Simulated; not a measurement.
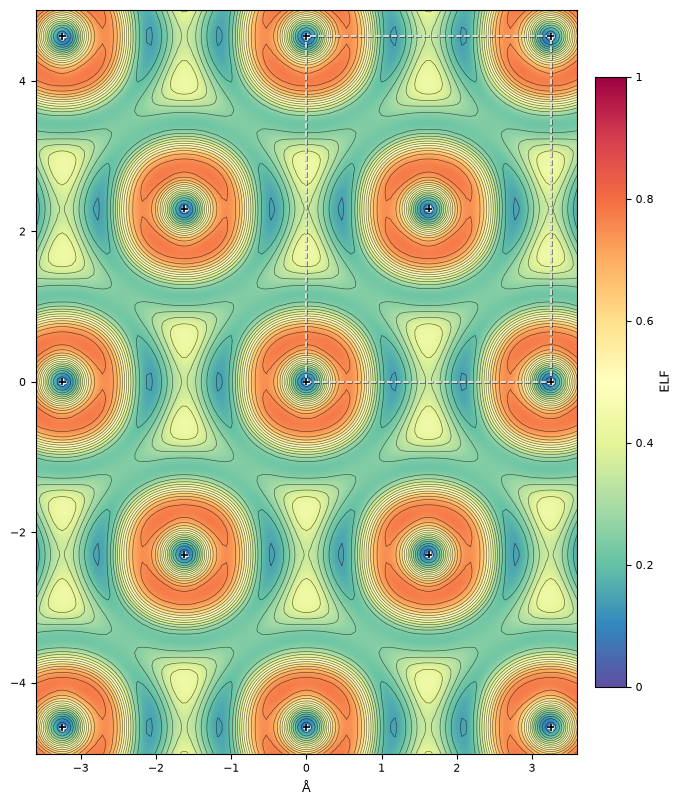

The electron localisation function on a plane through atoms (crosses mark nuclei in the plane).

Level of theory: DFT, PAW plane waves, PBE.

Candidates:
A. HgF$_{2}$, a = 5.54 Å, b = 5.54 Å, c = 5.54 Å, α = 90.00°, β = 90.00°, γ = 90.00°. Space group Fm-3m; computed pressure about 5 GPa in this cell.
B. CrSb, a = 4.12 Å, b = 4.12 Å, c = 5.46 Å, α = 90.00°, β = 90.00°, γ = 120.00°. Space group P6₃/mmc; computed pressure about −7 GPa in this cell; computed without spin polarisation.
C. Nb, a = 3.25 Å, b = 3.25 Å, c = 3.25 Å, α = 90.00°, β = 90.00°, γ = 90.00°. Space group Im-3m; built by placing these elements on a known structure type; computed pressure about 11 GPa in this cell; computed without spin polarisation.

Question: Which system is this?

Answer: Candidate C: Nb on the (110) plane of the conventional cell, which holds Nb. Nb–Nb (2.81 Å): the ELF is about 0.25 at the midpoint: no localised pair shows between them.

Time and hardware: 3 timed runs behind this needed 6.9 to 28 s of wall time each, on one thread (processor not recorded). The program was a development build.
